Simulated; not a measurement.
Start from this file.

```
Al P
1.0
     5.53848    0.00000    0.00000
     0.00000    5.53848    0.00000
     0.00000    0.00000    5.53848
Al P
4 4
Cartesian
  0.0000 0.0000 0.0000
  0.0000 2.7692 2.7692
  2.7692 0.0000 2.7692
  2.7692 2.7692 0.0000
  1.3846 1.3846 1.3846
  1.3846 4.1539 4.1539
  4.1539 1.3846 4.1539
  4.1539 4.1539 1.3846
```

Work out the structure from the coordinates.

Formula: AlP. The lattice is face-centred cubic and the space group F-43m (No. 216). In terms of structure types, this is zinc blende (sphalerite type). The cell comprises 4 formula units: 4 Al, 4 P. About every Al there are four P in a tetrahedral arrangement at 2.40 Å. The coordination shell of P holds four Al in a tetrahedral arrangement at 2.40 Å. The bonds build a three-dimensional framework.

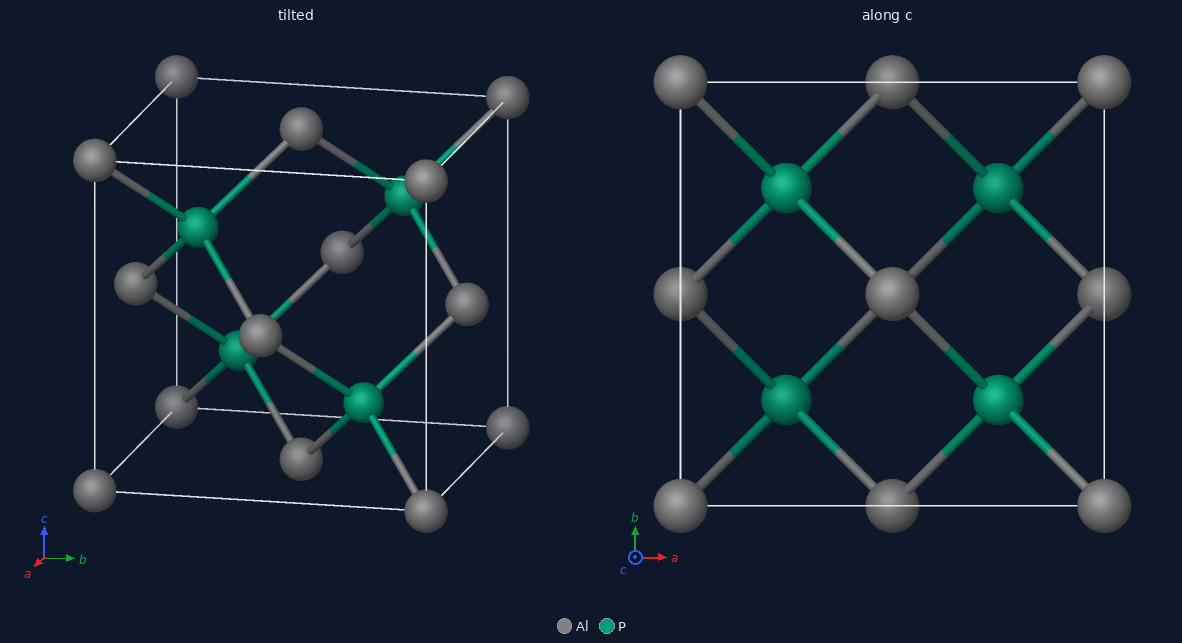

Ball-and-stick drawing of the structure, looking slightly off an axis and along the c axis. The wireframe shows the conventional unit cell. Colours: aluminium grey, phosphorus teal.

Provenance: a structure as deposited in the Crystallography Open Database. It was relaxed with DFT PBEsol, scalar-relativistic, plane waves, PAW under a constraint or pressure on the cell, so some stress remains.

Timing: a run of the PBEsol cell relaxation behind this (2 atoms in its input) took 8.2 s (wall time) on one thread of Intel Xeon Platinum 8488C (Sapphire Rapids), with a peak memory of 0.35 GiB. The command was `dft run input.yaml --threads 1 --pin off --max-ram 3072MiB --backend cpu --events-out ev --progress --plain --runs-dir out`. The host was shared with other jobs. The program was a development build.
